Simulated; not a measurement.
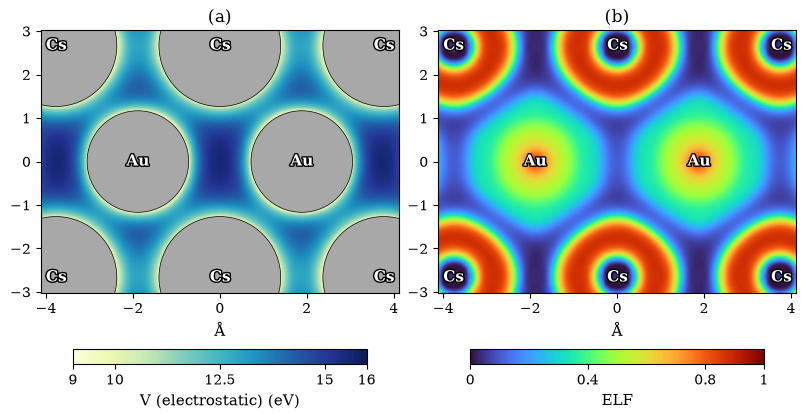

Figure. CsAu. (a) electrostatic potential energy of an electron; (b) electron localisation function on the (11̄0) plane of the conventional cell. Grey discs cover the atomic cores in the potential map.

Space group Pm-3m; computed pressure about 10 GPa in this cell.

All numbers below come from DFT, PBEsol, PAW with the program's default frozen-core files, scalar-relativistic; relaxation of cell and atoms.

**Describe what can be read from this map.**

The section cuts through Cs and Au sites. Cs–Au (3.27 Å): the ELF is about 0.15 at the midpoint: no localised pair shows between them. The features right at Cs and Au lie inside the PAW spheres, where the map follows smoothed inner orbitals and isn't to be read closely. Outside the cores the potential energy rises away from the atoms and is highest about 1.9 Å from the nearest atoms; its zero is arbitrary.

**Metal or insulator at this level of theory?**

It is gapped, with a Kohn–Sham gap of 0.26 eV on the k-point mesh, an upper bound to the gap of this method.

Run time: the PBEsol relaxation behind this (2 atoms in its input) needed 4.8 s (wall time) on one thread of Intel Xeon 6975P-C (Granite Rapids), with a peak memory of 0.4 GiB. The host was shared, and the program was a development build.
